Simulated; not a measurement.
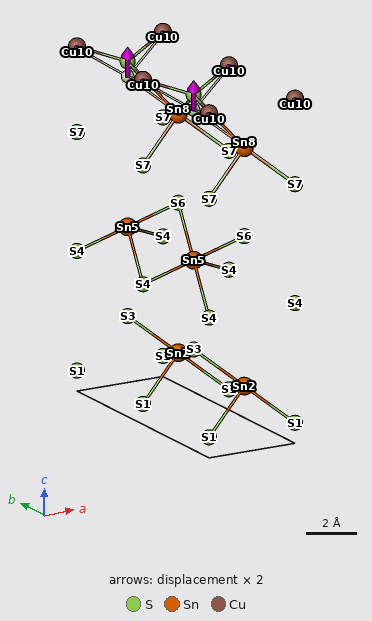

A constrained relaxation of a slab of composition CuSn$_{3}$S$_{6}$ (cut from the P6_3mc phase). The starting structure is drawn faded, the final one solid; purple arrows show the displacements, 2 times their true length.

The picture is a ball-and-stick view of the 1 × 2 repeat of the cell, outlined in the plane, without the vacuum, seen from a free direction.

Case: Cu put at a hollow S-S-S site. The slab is the (0 0 1) face of SnS2 with Cu on it. 4 atoms are held fixed.

Computed with DFT PBE+D3(BJ), scalar-relativistic, plane waves, PAW. (plane-wave cutoff 420 eV; k-point mesh 9 × 9 × 1; occupations gaussian; smearing width 0.05 eV; collinear spin; dipole correction; atoms relaxed in a fixed cell; force threshold 0.03 eV/Å; at most 70 steps)

Question: Atoms of which element are displaced furthest, and by how much?

Answer: Sulfur: up to 0.74 Å, against 0.08 Å for copper.

Question: What did the optimiser do to the structure, and how much energy did it gain?

Answer: An S atom moves most: 0.74 Å along the normal (+c). Largest moves by element: S 0.74 Å, Cu 0.08 Å, Sn 0.05 Å. The cell doesn't change. Near-neighbour distances that change, for instance: S–Sn 2.584 → 3.105 Å, Cu–S 2.377 → 2.159 Å. Bond angles that change, for instance: Cu–S–Cu 101.0° → 116.3°, S–Cu–S 101.0° → 116.3°. The energy falls by 0.896 eV per cell of the calculation in 5 geometry steps. The largest force component goes from 2.8 to 0.0055 eV/Å. The program noted that the starting moments weren't kept. The run took 9.1 min on 2 threads of Intel(R) Xeon(R) Processor @ 2.50GHz (Skylake/Cascade Lake) (shared host), peak memory 0.96 GiB.

Limits of the set-up: the periodic images lie only 3.7 Å apart, so the values are limited by the cell's size.
